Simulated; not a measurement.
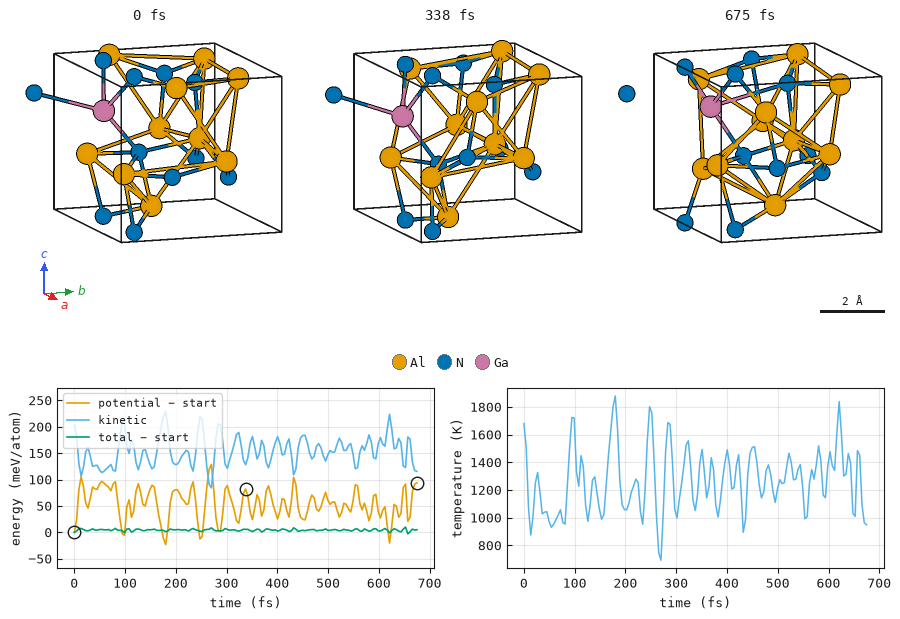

A Born-Oppenheimer molecular dynamics run of AlN with an interstitial Ga (17 atoms in the cell), 675 fs long. It starts from the last geometry of an earlier run, with fresh velocities. Frames and the history of the run. Style: ball-and-stick. Shown: the simulation cell, slightly off an axis. Bonds to atoms that aren't drawn are left out.

The calculation used an electronic-structure code, DFT PBE-D3(BJ), scalar-relativistic, plane waves, PAW. Settings: plane-wave cutoff 420 eV; k-point mesh 2 × 3 × 3; Fermi-Dirac smearing 0.1 eV; low-accuracy preset; constant energy (NVE); velocities drawn for 1680 K; time step 4.5 fs.

What happens in this trajectory?

Answer. Root-mean-square distances from the starting positions over the second half, with the common drift of all atoms taken out: Al 0.42 Å, Ga 0.40 Å, N 0.35 Å. Against the typical shortest distance between atoms in the first frame, about 1.8 Å these are large excursions, but over 675 fs one can't yet tell strong vibration from the start of diffusion. The mean temperature in the second half is 1291 K (standard deviation 176 K). The potential energy in the second half lies on average 51.5 meV per atom above the first frame. The total energy moves between −2.7 and 10 meV per atom from its start, in jumps that begin near 0 fs. That is too much for reliable dynamics. The time step of 4.5 fs is long for the fastest vibrations here (lightest element nitrogen).

Limits of the set-up: the cell has an odd number of electrons but was run without spin polarisation; the k-point mesh may be coarse for a cell with partly filled bands; the program's low-accuracy preset was used; the periodic images lie only 5.0 Å apart, so the values are limited by the cell's size.

PAW datasets: the set soft_1.

Cost: the PBE-D3(BJ) dynamics run behind this (17 atoms in its input) took 25 min of wall time on one thread of Arm Neoverse V2, with a peak memory of 0.47 GiB. The command was `dft run input.yaml --threads 1 --pin off --max-ram 3072MiB --backend cpu --events-out ev --progress --plain --runs-dir out`. The host was shared, so the time is rough. The program was a development build.
